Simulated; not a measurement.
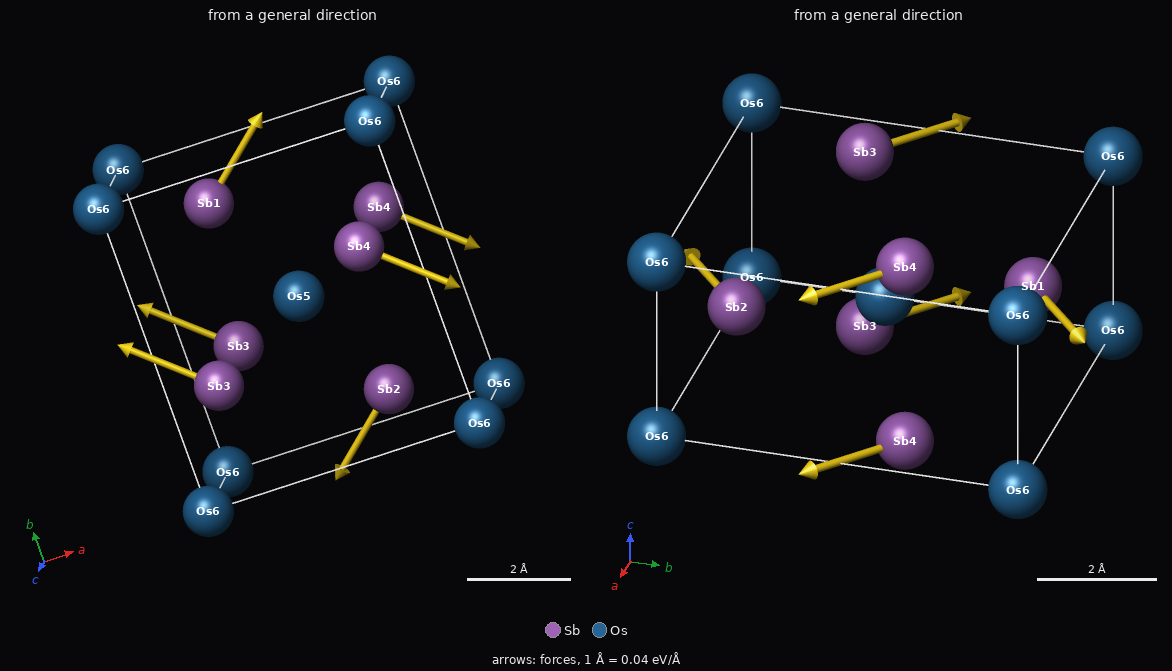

The figure gives a spheres-only picture of the atoms, viewed from two general directions. Lines trace the edges of the simulation cell. The arrows are the computed forces on the atoms.

System: Sb2Os. Method: DFT, HSE06, plane waves, PAW; plane waves up to 420 eV, a 4×2×4 mesh of k-points, Fermi-Dirac smearing of 0.02 eV, no spin polarisation.

Question: Has this structure been optimised to equilibrium?

Answer: No. The atoms still feel forces of up to about 0.067 eV/Å, above a usual threshold of 0.01 to 0.03 eV/Å.

Question: Where does the largest force act?

Answer: All Sb atoms, about 0.067 eV/Å.

The model was built from a structure listed in the Materials Project. The cell was then strained or its atoms displaced on purpose. An electronic-structure calculation with the program was run on it.

The HSE06 single point behind this (6 atoms in its input) needed 95 s of wall time on 4 threads of Arm Neoverse V2, with a peak memory of 2.1 GiB. The host was shared with other jobs. The program was a development build.
